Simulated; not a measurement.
# GaBi: band edges up the ladder, part 2 of 2

Aim: the gap, band edges and levels at named points of GaBi.

unnamed code; DFT PBEsol, scalar-relativistic, plane waves, PAW. The steps go on from the part before. Steps at another level of theory say so in their titles or inputs.

### 4 The run at PBEsol on the hybrid's mesh

Contents of input.yaml:

```yaml
crystal:
  lattice:
    - [0.0, 3.1663369741, 3.1663369741]
    - [3.1663369741, 0.0, 3.1663369741]
    - [3.1663369741, 3.1663369741, 0.0]
  atoms:
    - { symbol: Ga, position: [0.25, 0.25, 0.25] }
    - { symbol: Bi, position: [0.0, 0.0, 0.0] }
basis:
  ecutwfc: 420
kpoints:
  mp_grid: { grid: [4, 4, 4] }
  band_path:
    path:
      - [0.0, 0.0, 0.0]
      - [-0.5, -0.5, 0.0]
      - [-0.375, -0.375, 0.25]
      - [-0.375, 0.0, 0.375]
      - [0.0, 0.0, 0.5]
      - [-0.5, -0.25, 0.25]
    npoints: 1
hamiltonian:
  xc: pbesol
scf:
  occupations: { method: gaussian, width: 0.1 }
  n_extra_bands: 4
output:
  forces: true
  stress: true
  eigenvalues: true
```

Started as:

```
$ dft run input.yaml --threads 2 --pin off --max-ram 5120MiB --backend cpu --events-out ev --progress --plain --runs-dir out
```

Output:

```text
Warning: RAYON_NUM_THREADS=2 ignored (pool sized by the plan → 2); use --threads N
scf.n_extra_bands = 4 over 14 filled bands (N_el = 28.0): the run solves 18 bands
Engine: dft, x86_64-unknown-linux-gnu
Pseudopotentials: kind: paw
Pseudopotential: Ga, paw, valence charge 13, recommended cutoff 420 eV (normal), Ga.paw
Pseudopotential: Bi, paw, valence charge 15, recommended cutoff 420 eV (normal), Bi.paw
Functional definition: PBEsol
  exchange = pbesol_x
  correlation = pbesol_c
Crystal: 2 atoms, lattice volume = 63.489 Å³
Basis set: ecut = 420 eV, 1243 PW (Γ), exchange–correlation on 60×60×60 points (8 copies of the dense FFT grid, shifted against one another)
Bands: 18, of which v1, the nominal top of the filled ones, is band 14 counted from 1 (13 counted from 0)
Symmetry: 24 space group operations
Space group: F-43m (ITA 216), of the structure as read, at distance tolerance 4.0e-5 Å
k-points: 8 of 64 (time reversal used)
Non-local potential: Ga, projectors of the file, l = 0: 2, l = 1: 2, l = 2: 3, l = 3: 1
Non-local potential: Bi, projectors of the file, l = 0: 2, l = 1: 2, l = 2: 2, l = 3: 2
PAW form: soft (Blöchl's): semilocal exchange-correlation on the pseudo side does not see the compensation charge
PAW frozen core: Ga, regenerated for the run's functional, and the local potential with it (the file was generated under x = pbe(κ = 0.804, μ = 0.2195149727645171), c = pbe(β = 0.06672455060314922))
PAW frozen core: Bi, regenerated for the run's functional, and the local potential with it (the file was generated under x = pbe(κ = 0.804, μ = 0.2195149727645171), c = pbe(β = 0.06672455060314922))
PAW one-centre angular grid: Ga, 590 points (default); XC on 64 Gauss nodes
PAW one-centre angular grid: Bi, 590 points (default); XC on 64 Gauss nodes
Initial density: superposition of atomic densities (neutral atoms: chi_scale 0, normalization atom), corrected by the library's trained network
Initial wavefunctions: pseudopotential atomic-orbital guess
Functional: x = pbesol(κ = 0.804, μ = 0.12345679012345678), c = pbesol(β = 0.046)
SCF iter   1: F=—  HF=-15984.900266 eV  |F-HF|=—  |Δ(HF+E_count)|=         —  Δρ=1.48e-3  dr2=1.35e-3  ethr=1.77e-3  ⟨swp⟩=5.4  Hψ=702  notcnv=0
preconditioner: auto → none  [insulator: Δε(μ)=0.414 eV  Ē_g=18.535 eV  σ=0.100 eV  W_gap=0.50  n_scr=14 (ndim 8)  ℏωp=24.7 eV  f_vac=0.110  D(μ)=0.71/eV (n_scr^D=0)  ε∞_Penn≈2.8]
SCF iter   2: F=—  HF=-15984.899190 eV  |F-HF|=—  |Δ(HF+E_count)|=   1.08e-3  Δρ=5.11e-4  dr2=1.21e-4  ethr=4.81e-6  ⟨swp⟩=2.2  Hψ=309  notcnv=0
SCF iter   3: F=—  HF=-15984.899262 eV  |F-HF|=—  |Δ(HF+E_count)|=   7.24e-5  Δρ=2.58e-4  dr2=3.22e-5  ethr=4.33e-7  ⟨swp⟩=2.1  Hψ=241  notcnv=0
SCF iter   4: F=—  HF=-15984.899277 eV  |F-HF|=—  |Δ(HF+E_count)|=   1.46e-5  Δρ=8.26e-5  dr2=3.18e-6  ethr=1.15e-7  ⟨swp⟩=2.0  Hψ=215  notcnv=0
iter 5 did not close the SCF: its close was put off for the readings that it lacked (scf_convergence_deferred on its scf_iter line)
SCF iter   5: F=-15984.899283 eV  HF=-15984.899283 eV  |F-HF|=1.54e-7  |Δ(HF+E_count)|=   5.97e-6  Δρ=1.28e-5  dr2=7.29e-8  ethr=1.13e-8  ⟨swp⟩=2.0  Hψ=215  notcnv=0
SCF iter   6: F=-15984.899283 eV  HF=-15984.899283 eV  |F-HF|=3.46e-9  |Δ(HF+E_count)|=   1.77e-7  Δρ=3.01e-6  dr2=2.30e-9  ethr=2.60e-10  ⟨swp⟩=3.2  Hψ=604  notcnv=0
SCF 1 converged in 6 iterations: F = -15984.899283 eV  dr2 = 2.30e-9
NSCF: frozen V_eff on 6 k-points
SCF converged after 6 iterations
Free energy (F): -15984.899283 eV
Harris-Foulkes:  -15984.899283 eV  (|F-HF|=3.46e-9)
Internal energy: -15984.895746 eV  (E = F + TS)
E sigma→0 (E₀):  -15984.897514 eV
Entropy (-TS):   -0.003537 eV (-1.769 meV/atom)
Fermi energy:    7.272368 eV
--- Per-component energies (eV) ---
  E_band       = -204.590831
  E_kinetic    = 419.262370
  E_local      = -3898.309037  (includes V_loc(G=0)·N_el)
  E_nonlocal   = 985.120214
  E_hartree    = 1593.496025
  E_xc         = -217.779835
  E_vxc        = -201.031065  (∫ρ·V_xc dr)
  E_paw        = -12458.260900  (= ΣΔE_a)
  E_vpaw       = -696.624038  (= ΣTr[D̂ρ^β])
  E_aug_tail   = -0.000577  (compensation charges beyond the density's cutoff)
  E_ewald      = -2409.376736
  E_core_change = 0.952730  (= ΣΔE_core)
  E_smearing   = -0.003537  (= −TS)
  E_closure    = -0.000000  (closes the sum)
  Σ components = -15984.899283   (vs F -15984.899283, Δ=0.00e0)
--- Forces (eV/Å), atoms counted from 1 ---
  atom   1  Ga    -0.00000000     0.00000000     0.00000000
  atom   2  Bi     0.00000000    -0.00000000     0.00000000
  max |Σ_I F_I| component: 5.55e-17 eV/Å
--- Stress (GPa, compression-positive) ---
        0.626879       0.000000      -0.000000
        0.000000       0.626879       0.000000
       -0.000000       0.000000       0.626879
  P = ⅓ Tr σ = 0.6269 GPa (6.269 kbar)
--- Band table (eV; the first three rows and the last of 8) ---
  k-point 0: bands = ["-14.9492", "-14.9492", "-14.9492", "-14.9116", "-14.9116", "-7.4630", "-7.4630", "-7.4630", "-7.4244", "-7.4244", "-4.6732", "5.8557", "7.6962", "7.6962", "7.6962", "10.3393", "10.3393", "10.3393"]
  k-point 1: bands = ["-14.9489", "-14.9456", "-14.9456", "-14.9105", "-14.9105", "-7.4846", "-7.4579", "-7.4579", "-7.4256", "-7.4256", "-4.1772", "3.1413", "7.0052", "7.0052", "7.6878", "11.1740", "11.1740", "12.1739"]
  k-point 2: bands = ["-14.9487", "-14.9427", "-14.9427", "-14.9087", "-14.9087", "-7.5044", "-7.4533", "-7.4533", "-7.4262", "-7.4262", "-3.4812", "1.2769", "6.5553", "6.5553", "7.2723", "11.3420", "11.3420", "13.5448"]
  k-point 7: bands = ["-14.9486", "-14.9438", "-14.9338", "-14.9130", "-14.9060", "-7.5198", "-7.4464", "-7.4443", "-7.4291", "-7.4275", "-2.9732", "1.0724", "4.4512", "4.6969", "11.0504", "11.1719", "11.8893", "12.2204"]
```

It took 1.6 s on 2 threads of Intel Xeon at 2.70GHz, shared host; peak memory 0.34 GiB.

Levels at named points, in eV from the top of the last band filled by count:

| point | band 12 | band 13 | band 14 | band 15 | band 16 | band 17 |
| --- | --- | --- | --- | --- | --- | --- |
| Γ | -1.84 | 0.00 | 0.00 | 0.00 | 2.64 | 2.64 |
| X | -6.75 | -2.51 | -2.51 | 0.79 | 0.89 | 8.09 |
| U | -6.61 | -3.48 | -2.14 | 1.11 | 3.48 | 5.88 |
| K | -6.61 | -3.48 | -2.14 | 1.11 | 3.48 | 5.88 |
| L | -6.42 | -1.14 | -1.14 | -0.42 | 3.65 | 3.65 |
| W | -6.62 | -3.25 | -3.00 | 3.35 | 3.48 | 4.19 |

### 5 The run at HSE06

Changes to input.yaml since step 4:

```diff
@@ -22,3 +22,3 @@
 hamiltonian:
-  xc: pbesol
+  xc: hse06
 scf:
@@ -27,4 +27,6 @@
 output:
-  forces: true
-  stress: true
   eigenvalues: true
+  write_density: true
+  write_potential: true
+  elf: true
+  volumetric_format: npy
```

Started as:

```
$ dft run input.yaml --threads 2 --pin off --max-ram 5120MiB --backend cpu --events-out ev --progress --plain --runs-dir out
```

Output:

```text
Warning: RAYON_NUM_THREADS=2 ignored (pool sized by the plan → 2); use --threads N
scf.n_extra_bands = 4 over 14 filled bands (N_el = 28.0): the run solves 18 bands
Engine: dft, x86_64-unknown-linux-gnu
Pseudopotentials: kind: paw
Pseudopotential: Ga, paw, valence charge 13, recommended cutoff 420 eV (normal), Ga.paw
Pseudopotential: Bi, paw, valence charge 15, recommended cutoff 420 eV (normal), Bi.paw
Functional definition: HSE06
  parameter a = 0.25
  parameter omega = 0.11/bohr
  exchange = pbe_x - a*pbe_x_sr(omega) + a*exact_x_sr(omega)
  correlation = pbe_c
Crystal: 2 atoms, lattice volume = 63.489 Å³
Basis set: ecut = 420 eV, 1243 PW (Γ)
Bands: 18, of which v1, the nominal top of the filled ones, is band 14 counted from 1 (13 counted from 0)
Symmetry: 24 space group operations
Space group: F-43m (ITA 216), of the structure as read, at distance tolerance 4.0e-5 Å
k-points: 8 of 64 (time reversal used)
Non-local potential: Ga, projectors of the file, l = 0: 2, l = 1: 2, l = 2: 3, l = 3: 1
Non-local potential: Bi, projectors of the file, l = 0: 2, l = 1: 2, l = 2: 2, l = 3: 2
PAW form: soft (Blöchl's): semilocal exchange-correlation on the pseudo side does not see the compensation charge
PAW frozen core: Ga, regenerated for the run's functional, and the local potential with it (the file was generated under x = pbe(κ = 0.804, μ = 0.2195149727645171), c = pbe(β = 0.06672455060314922))
PAW frozen core: Bi, regenerated for the run's functional, and the local potential with it (the file was generated under x = pbe(κ = 0.804, μ = 0.2195149727645171), c = pbe(β = 0.06672455060314922))
PAW one-centre angular grid: Ga, 590 points (default); XC on 64 Gauss nodes
PAW one-centre angular grid: Bi, 590 points (default); XC on 64 Gauss nodes
Initial density: superposition of atomic densities (neutral atoms: chi_scale 0, normalization atom), corrected by the library's trained network
Initial wavefunctions: pseudopotential atomic-orbital guess
Functional: x = pbe(κ = 0.804, μ = 0.2195149727645171), c = pbe(β = 0.06672455060314922), warm-up for x = pbe(κ = 0.804, μ = 0.2195149727645171) + 0.25 (exact − pbe) at short range (hse, ω = 0.20786987370883472 Å⁻¹), c = pbe(β = 0.06672455060314922); HSE06 as pw.x's `hse` composes it (authors' and Libxc's form: `xc: wpbeh`)
SCF iter   1: F=—  HF=-16179.338402 eV  |F-HF|=—  |Δ(HF+E_count)|=         —  Δρ=6.68e-4  dr2=1.06e-4  ethr=1.77e-3  ⟨swp⟩=6.5  Hψ=578  notcnv=0
preconditioner: auto → none  [insulator: Δε(μ)=0.373 eV  Ē_g=18.643 eV  σ=0.100 eV  W_gap=0.50  n_scr=14 (ndim 8)  ℏωp=24.7 eV  f_vac=0.110  D(μ)=0.71/eV (n_scr^D=0)]
SCF iter   2: F=—  HF=-16179.339642 eV  |F-HF|=—  |Δ(HF+E_count)|=   1.24e-3  Δρ=3.13e-4  dr2=2.39e-5  ethr=3.77e-7  ⟨swp⟩=5.0  Hψ=561  notcnv=0
SCF iter   3: F=—  HF=-16179.339715 eV  |F-HF|=—  |Δ(HF+E_count)|=   7.28e-5  Δρ=1.39e-4  dr2=4.71e-6  ethr=8.52e-8  ⟨swp⟩=3.0  Hψ=326  notcnv=0
iter 4 solved again at ethr=3.01e-10 eV; its pass at ethr=1.68e-8 eV (dr2=8.42e-8 eV) is discarded
SCF iter   4: F=—  HF=-16179.339734 eV  |F-HF|=—  |Δ(HF+E_count)|=   1.90e-5  Δρ=1.62e-5  dr2=8.80e-8  ethr=3.01e-10  ⟨swp⟩=4.0  Hψ=693  notcnv=0
SCF iter   5: F=—  HF=-16179.339734 eV  |F-HF|=—  |Δ(HF+E_count)|=   3.49e-7  Δρ=4.09e-6  dr2=7.66e-9  ethr=3.01e-10  ⟨swp⟩=3.4  Hψ=289  notcnv=0
SCF iter   6: F=-16179.339734 eV  HF=-16179.339734 eV  |F-HF|=1.58e-10  |Δ(HF+E_count)|=   3.89e-8  Δρ=9.40e-7  dr2=4.38e-10  ethr=2.74e-11  ⟨swp⟩=4.2  Hψ=312  notcnv=0
SCF 1 converged in 6 iterations: F = -16179.339734 eV  dr2 = 4.38e-10
Initial density: handed on by an earlier stage of this run
Initial wavefunctions: those handed on with the density
Functional: x = pbe(κ = 0.804, μ = 0.2195149727645171) + 0.25 (exact − pbe) at short range (hse, ω = 0.20786987370883472 Å⁻¹), c = pbe(β = 0.06672455060314922); HSE06 as pw.x's `hse` composes it (authors' and Libxc's form: `xc: wpbeh`)
Exchange kernel: α = 0.2500, screened, ω = 0.2079 Å⁻¹, Wigner–Seitz truncation, v(0) = 1038.6388 eV·Å³, q-mesh 4×4×4, nearest image of the exchange supercell L = 17.91 Å, pair-density grid 18×18×18, without the augmentation charges, whose exchange is taken in its separable form by FFT convolution over the k-point mesh (sized by the pseudopotential files, 25×25×25 at the most), smooth part of the exact exchange by density-matrix convolution
Frozen-core exchange: fock
iter 1 solved again at ethr=6.56e-5 eV; its pass at ethr=1.00e-1 eV (dr2=1.84e-2 eV) is discarded
SCF iter   1: F=—  HF=-16183.642902 eV  |F-HF|=—  |Δ(HF+E_count)|=         —  Δρ=1.11e-2  dr2=3.29e-2  ethr=6.56e-5  ⟨swp⟩=5.0  Hψ=813  notcnv=0
eigensolver tolerance schedule calibrated: the retry pair's looser diagonalisation under-reported the residual by θ = 0.39 (0.12/decade); ethr = c·dr2/N_el runs at the constant in force after the calibration composes with the one it found (an armed cap, an earlier calibration), c = 6.5e-2
preconditioner: auto → none  [insulator: Δε(μ)=0.754 eV  Ē_g=21.218 eV  σ=0.100 eV  W_gap=0.68  n_scr=14 (ndim 8)  ℏωp=24.7 eV  f_vac=0.103  D(μ)=1.05/eV (n_scr^D=8)]
SCF iter   2: F=—  HF=-16183.638314 eV  |F-HF|=—  |Δ(HF+E_count)|=   4.59e-3  Δρ=4.20e-3  dr2=5.50e-3  ethr=6.56e-5  ⟨swp⟩=4.0  Hψ=390  notcnv=0
preconditioner: auto → Kerker (q_TF=auto, 2.380 Å⁻¹)  [metal: Δε(μ)=0.091 eV  Ē_g=21.056 eV  σ=0.100 eV  W_gap=0.41  n_scr=14 (ndim 8)  ℏωp=24.7 eV  f_vac=0.106  D(μ)=0.86/eV (n_scr^D=0)]
SCF iter   3: F=—  HF=-16183.639522 eV  |F-HF|=—  |Δ(HF+E_count)|=   1.21e-3  Δρ=1.93e-3  dr2=1.46e-3  ethr=1.23e-5  ⟨swp⟩=2.6  Hψ=263  notcnv=0
SCF iter   4: F=—  HF=-16183.639448 eV  |F-HF|=—  |Δ(HF+E_count)|=   7.36e-5  Δρ=3.15e-4  dr2=4.20e-5  ethr=3.38e-6  ⟨swp⟩=3.4  Hψ=335  notcnv=0
SCF iter   5: F=—  HF=-16183.639423 eV  |F-HF|=—  |Δ(HF+E_count)|=   2.56e-5  Δρ=1.91e-4  dr2=1.70e-5  ethr=7.70e-8  ⟨swp⟩=4.0  Hψ=446  notcnv=0
SCF iter   6: F=-16183.639412 eV  HF=-16183.639413 eV  |F-HF|=2.61e-7  |Δ(HF+E_count)|=   1.02e-5  Δρ=3.74e-5  dr2=7.74e-7  ethr=3.80e-8  ⟨swp⟩=4.0  Hψ=380  notcnv=0
SCF 2 stopped early in 6 iterations: F = -16183.639412 eV  dr2 = 7.74e-7
hybrid outer 1: dexx = +1.474e-2 eV, tail = 4.55e-5 eV
Exchange kernel: α = 0.2500, screened, ω = 0.2079 Å⁻¹, Wigner–Seitz truncation, v(0) = 1038.6388 eV·Å³, q-mesh 4×4×4, nearest image of the exchange supercell L = 17.91 Å, pair-density grid 18×18×18, without the augmentation charges, whose exchange is taken in its separable form by FFT convolution over the k-point mesh (sized by the pseudopotential files, 25×25×25 at the most), smooth part of the exact exchange by density-matrix convolution
Frozen-core exchange: fock
SCF iter   1: F=—  HF=-16183.639313 eV  |F-HF|=—  |Δ(HF+E_count)|=         —  Δρ=4.63e-5  dr2=2.19e-6  ethr=8.12e-7  ⟨swp⟩=3.4  Hψ=323  notcnv=0
preconditioner: auto → Kerker (q_TF=auto, 2.380 Å⁻¹)  [metal: Δε(μ)=0.114 eV  Ē_g=21.075 eV  σ=0.100 eV  W_gap=0.49  n_scr=14 (ndim 8)  ℏωp=24.7 eV  f_vac=0.109  D(μ)=0.77/eV (n_scr^D=0)]
SCF iter   2: F=—  HF=-16183.639315 eV  |F-HF|=—  |Δ(HF+E_count)|=   1.84e-6  Δρ=4.27e-5  dr2=1.92e-6  ethr=7.15e-9  ⟨swp⟩=4.0  Hψ=385  notcnv=0
SCF iter   3: F=—  HF=-16183.639315 eV  |F-HF|=—  |Δ(HF+E_count)|=   4.42e-7  Δρ=2.11e-5  dr2=5.80e-7  ethr=6.83e-9  ⟨swp⟩=2.0  Hψ=258  notcnv=0
SCF iter   4: F=-16183.639314 eV  HF=-16183.639314 eV  |F-HF|=1.20e-8  |Δ(HF+E_count)|=   8.12e-8  Δρ=9.31e-6  dr2=7.11e-8  ethr=2.06e-9  ⟨swp⟩=3.1  Hψ=295  notcnv=0
SCF 3 converged in 4 iterations: F = -16183.639314 eV  dr2 = 7.11e-8
hybrid outer 2: dexx = +1.169e-6 eV, tail = 1.72e-7 eV, Δε = 2.69e-3 eV (about 2.10e-4 eV left of the loop's levels)
NSCF: frozen V_eff on 6 k-points
hybrid SCF converged: 2 outer / 10 inner (+6 warm-up), last move |dexx| = 1.17e-6 eV, tail = 1.72e-7 eV
Stability not checked: this state was not tested for a lower state beside it, because the functional holds exact exchange (a hybrid, or Hartree-Fock), whose exchange loop this test does not read (fock_operator; see scf.lower_state_search)
Free energy (F): -16183.639314 eV
Frozen-core exchange: fock
Harris-Foulkes:  -16183.639314 eV  (|F-HF|=1.20e-8)
Internal energy: -16183.635491 eV  (E = F + TS)
E sigma→0 (E₀):  -16183.637403 eV
Entropy (-TS):   -0.003823 eV (-1.911 meV/atom)
Fermi energy:    7.558689 eV
--- Per-component energies (eV) ---
  E_band       = -259.083190
  E_kinetic    = 416.967444
  E_local      = -3899.633030  (includes V_loc(G=0)·N_el)
  E_nonlocal   = 984.852511
  E_hartree    = 1601.034282
  E_xc         = -175.654333
  E_vxc        = -160.006137  (∫ρ·V_xc dr)
  E_exx        = -82.991823  (= α·E_x^exact, valence–valence)
  E_paw        = -12619.096954  (= ΣΔE_a)
  E_vpaw       = -637.339517  (= ΣTr[D̂ρ^β])
  E_aug_tail   = -0.000549  (compensation charges beyond the density's cutoff)
  E_ewald      = -2409.376736
  E_core_change = 0.263698  (= ΣΔE_core)
  E_smearing   = -0.003823  (= −TS)
  E_closure    = 0.000000  (closes the sum)
  Σ components = -16183.639314   (vs F -16183.639314, Δ=1.82e-12)
--- Band table (eV; the first three rows and the last of 8) ---
  k-point 0: bands = ["-16.9867", "-16.9867", "-16.9867", "-16.9420", "-16.9420", "-10.4320", "-10.4320", "-10.4320", "-10.3922", "-10.3922", "-5.9092", "6.2376", "7.5462", "7.5462", "7.5462", "10.8101", "10.8101", "10.8101"]
  k-point 1: bands = ["-16.9861", "-16.9830", "-16.9830", "-16.9406", "-16.9406", "-10.4449", "-10.4272", "-10.4272", "-10.3935", "-10.3935", "-5.3564", "2.7643", "6.8061", "6.8061", "8.0676", "11.6943", "11.6943", "12.8111"]
  k-point 2: bands = ["-16.9857", "-16.9798", "-16.9798", "-16.9386", "-16.9386", "-10.4574", "-10.4226", "-10.4226", "-10.3947", "-10.3947", "-4.5615", "0.5879", "6.3050", "6.3050", "7.6618", "11.8584", "11.8584", "14.2174"]
  k-point 7: bands = ["-16.9860", "-16.9810", "-16.9706", "-16.9428", "-16.9355", "-10.4706", "-10.4162", "-10.4138", "-10.3974", "-10.3954", "-3.9677", "0.3445", "4.0621", "4.3364", "11.6614", "11.7941", "12.3876", "12.7884"]
```

Run time: 45 s. Hardware: 2 threads of Intel Xeon at 2.70GHz, shared host; peak memory 0.96 GiB.

Levels at named points, in eV from the top of the last band filled by count:

| point | band 12 | band 13 | band 14 | band 15 | band 16 | band 17 |
| --- | --- | --- | --- | --- | --- | --- |
| Γ | -1.31 | 0.00 | 0.00 | 0.00 | 3.26 | 3.26 |
| X | -7.34 | -2.72 | -2.72 | 1.34 | 1.43 | 9.17 |
| U | -7.18 | -3.73 | -2.31 | 1.68 | 4.20 | 6.80 |
| K | -7.18 | -3.73 | -2.31 | 1.68 | 4.20 | 6.80 |
| L | -6.96 | -1.24 | -1.24 | 0.12 | 4.31 | 4.31 |
| W | -7.20 | -3.48 | -3.21 | 4.12 | 4.25 | 4.84 |

### 6 The ladder

| level | k mesh | gap (eV) | least direct gap (eV) | top at | bottom at | CPU time (s) |
| --- | --- | --- | --- | --- | --- | --- |
| PBEsol on the hybrid's mesh | 4×4×4 | 0.00 | 0.00 | Γ | L | 2.5 |
| HSE06 | 4×4×4 | 0.00 | 0.00 | Γ | Γ | 81 |

Gaps are by band count over the mesh and the named points; a gap of 0 means that the bands overlap or touch.

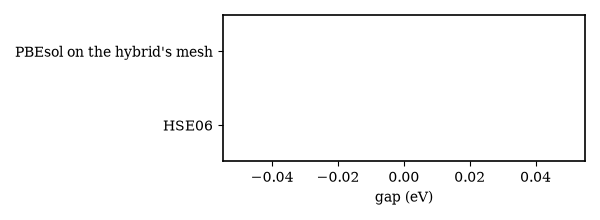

The gap at each level.

### 7 What came out

This closing draws on all 2 parts. Changes of volume or cell count from the first structure of part 1.

| quantity | value |
| --- | --- |
| relaxed cell (conventional) | a = 6.333 Å, b = 6.333 Å, c = 6.333 Å, α = 90.00°, β = 90.00°, γ = 90.00° |
| space group (0.01 Å) | F-43m (No. 216) |
| volume | 31.74 Å³/atom |
| formation energy (elements from runs with the same settings, not shown) | +0.05 eV/atom |
| gap, HSE06 | 0.00 eV |

In words: The relaxed volume is 1.5 % smaller than at the start. At HSE06 the bands touch or overlap. The runs treat Bi without spin-orbit coupling.
